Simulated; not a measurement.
# Calculations on Ti$_{2}$O

**1. Vibrations**

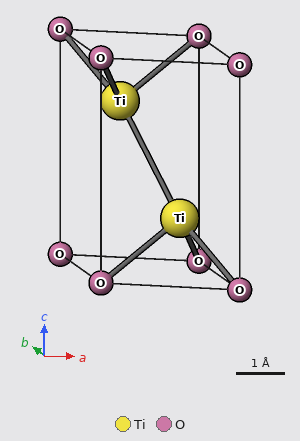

Phonons of a crystal of Ti₂O, at the zone centre. Style: ball-and-stick. Shown: the cell of the calculation, slightly off an axis.

The calculation used DFT PBE, scalar-relativistic, plane waves, PAW. Settings: plane-wave cutoff 420 eV; k-point mesh 18 × 18 × 10; occupations fermi dirac; smearing width 0.15 eV; no spin polarisation.

The frequencies depend somewhat on the k-mesh and the smearing.

List the optical modes.

Answer. The calculation's cell holds 3 atoms, so there are 6 optical modes, in 4 levels. The optical modes span E_g + A₁g + E_u + A₂u. No level is unstable.

```tsv
level	symmetry	frequency (cm⁻¹)	activity
1	E_g	151	Raman-active
2	A₁g	292	Raman-active
3	E_u	403	infrared-active
4	A₂u	473	infrared-active
```

The crystal is a metal, so free carriers screen the infrared response.

The modes drawn as arrows (one member of each degenerate set):

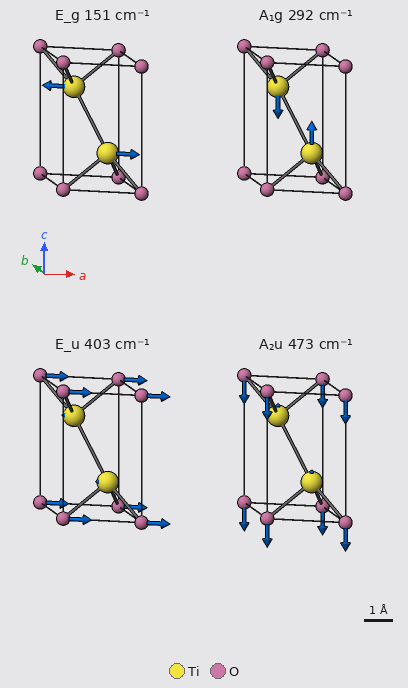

**2. One mode**

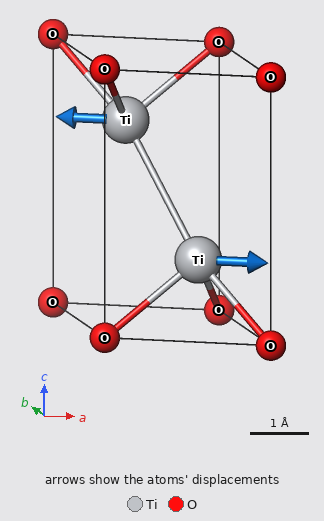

One vibrational mode of a crystal of Ti₂O at 0.98 times its rest volume at the zone centre. The blue arrows are the displacements of the atoms (eigenvector over the root of the mass), of arbitrary overall length and sign. Style: ball-and-stick. Shown: the cell of the calculation, slightly off an axis.

Theory: DFT PBE, scalar-relativistic, plane waves, PAW. (plane-wave cutoff 420 eV; k-point mesh 18 × 18 × 10; occupations fermi dirac; smearing width 0.15 eV; no spin polarisation)

The frequencies depend somewhat on the k-mesh and the smearing.

**Give the symmetry, activity and frequency of this mode.**

This is the E_g mode (doubly degenerate; one member of the set is drawn) at 158 cm⁻¹, the lowest optical level, Raman-active by symmetry. The O atoms stay at rest; all motion is along a; atoms of one kind move against one another, with no net shift of their sublattice.

**3. One mode**

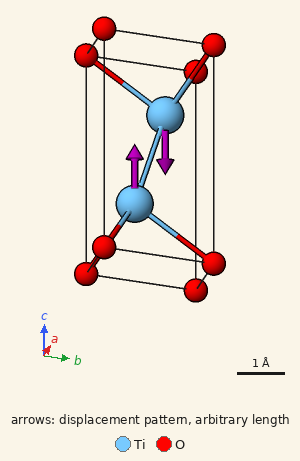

One vibrational mode of a crystal of Ti2O at 1.02 times its rest volume at the zone centre. The purple arrows are the displacements of the atoms (eigenvector over the root of the mass), of arbitrary overall length and sign. Style: ball-and-stick. Shown: the cell of the calculation, from a free direction.

Computed with an electronic-structure code, DFT PBE, scalar-relativistic, plane waves, PAW.

Input file:
```yaml
crystal:
  lattice:
    - [3.0002120192, 0.0, 0.0]
    - [-1.5001060096, 2.5982598254, 0.0]
    - [0.0, 0.0, 4.8392793074]
  atoms:
    - { symbol: Ti, position: [0.6666666667, 0.3333333333, 0.2647836634] }
    - { symbol: Ti, position: [0.3333333333, 0.6666666667, 0.7352163366] }
    - { symbol: O, position: [0.0, 0.0, 0.0] }
basis:
  ecutwfc: 420
kpoints:
  mp_grid: { grid: [18, 18, 10] }
hamiltonian:
  xc: pbe
scf:
  occupations: { method: fermi_dirac, width: 0.15 }
output:
  eigenvalues: true
phonons:
  method: dfpt
  eigenvectors: true
```

Launched with:
```bash
dft run input.yaml --threads 1 --pin off --max-ram 3072MiB --backend cpu --events-out ev --progress --plain --runs-dir out
```

The frequencies depend somewhat on the k-mesh and the smearing.

Describe the mode and give its frequency.

This is the A₁g mode at 281 cm⁻¹, optical level 2 of 4, counted from below, Raman-active by symmetry. The O atoms stay at rest; all motion is along c; atoms of one kind move against one another, with no net shift of their sublattice.

Run times: 3 timed runs behind this (PBE phonon) needed 9.5 to 18 min of wall time each, on one thread of AMD EPYC 7R43 (Zen 3) or Intel Xeon at 2.5 GHz (Skylake/Cascade Lake). The hosts were shared, and the program was a development build.
